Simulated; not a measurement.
System: MnBr₂, space group P-3m1 (No. 164).

The given structure:
```xyz
3
Lattice="3.8259 0.0000 0.0000 -1.9129 3.3133 0.0000 0.0000 0.0000 6.1710" Properties=species:S:1:pos:R:3 pbc="T T T"
Mn    0.0000    0.0000    0.0000
Br    0.0000    2.2089    1.5022
Br    1.9129    1.1044    4.6688
```

Input of one of the runs behind the figure:
```
crystal:
  lattice:
    - [3.8258920574, 0.0, 0.0]
    - [-3.8258920574, 6.6266394278, 0.0]
    - [0.0, 0.0, 6.170953735]
  atoms:
    - { symbol: Mn, position: [1.0, 1.0, 0.0], spin: 5.0 }
    - { symbol: Br, position: [0.3333333333, 0.3333333333, 0.2434265097] }
    - { symbol: Br, position: [0.6666666667, 0.1666666667, 0.7565734903] }
    - { symbol: Mn, position: [1.0, 0.5, 0.0], spin: -5.0 }
    - { symbol: Br, position: [0.3333333333, 0.8333333333, 0.2434265097] }
    - { symbol: Br, position: [0.6666666667, 0.6666666667, 0.7565734903] }
basis:
  ecutwfc: 420
  ecutrho_ratio: 4
kpoints:
  mp_grid: { grid: [8, 4, 4] }
hamiltonian:
  xc: lda
  hubbard: { sites: [{ species: Mn, l: d, u_eff: 4.9 }] }
scf:
  occupations: { method: gaussian, width: 0.05 }
  lower_state_search: "off"
output:
  forces: true
  stress: true
  eigenvalues: true
  populations: true
  hubbard: { sites: [{ species: Mn, l: d }] }
magnetization:
  spin_polarized: true
checkpoint:
  read: start.run
  write: ck
  compress: false
  write_wavefunctions: false
  write_every: 100000
```

Command:
```bash
dft run input.yaml --threads 4 --pin off --max-ram 9216MiB --backend cpu --events-out ev --progress --plain --runs-dir out
```

Computed with an electronic-structure code: plane-wave density functional theory, PAW datasets, Gaussian smearing 0.05 eV: magnetic starts at the geometry given; energies counted from the first row's state on a like mesh; signs (u up, d down) over the magnetic atoms in order; propagation vectors in reciprocal vectors of the given cell. Level: LDA+U, collinear spin. Hubbard U_eff: Mn 4.9 eV.

- PAW set: soft_2
- wave cutoff: 420 eV
- k mesh of first row: 8×8×4

Key: 1 = ferromagnetic (signs u); 2 = no spin polarisation; 3 = antiferromagnetic, doubled cell, propagation vector 0, 0, 1/2 (signs ud); 4 = antiferromagnetic, doubled cell, propagation vector 0, 1/2, 0 (signs ud); 5 = antiferromagnetic, doubled cell, propagation vector 0, 1/2, 1/2 (signs ud); 6 = small parallel starting moments (signs u).

What does the calculation give for the energy relative to the first start of each magnetic start?

Among these starts the lowest are no. 3, no. 1, no. 6, no. 4 and no. 5, which are equal within what the calculation resolves; no. 2 is 1560 meV/atom higher.

```tsv
magnetic start	energy relative to the first start (meV/atom)	largest moment (μB)	pressure (GPa)	gap on the k mesh (eV)
no. 1	0	4.529	-0.38	3.209
no. 2	1560	0.000	-9.54	0.000
no. 3	0	4.528	-0.40	3.498
no. 4	0	4.519	-0.44	3.459
no. 5	1	4.520	-0.43	3.434
no. 6	0	4.529	-0.38	3.209
```

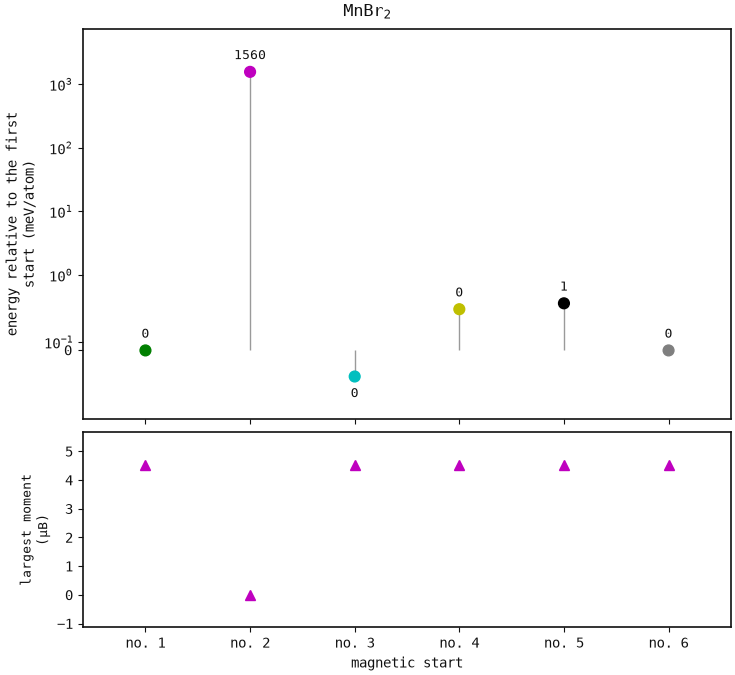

The energy axis is linear near zero and logarithmic beyond.

Wall time of the runs, where recorded: LDA+U single point (5 runs, 3 to 6 atoms), 2.7 to 28 s each; LDA+U fixed-volume relaxation (3 atoms), 7.8 s. They ran on 4 threads of AMD EPYC 7R43 (Zen 3). The times give a sense of scale, and aren't a controlled comparison. The hosts were shared with other jobs. The program was a development build.
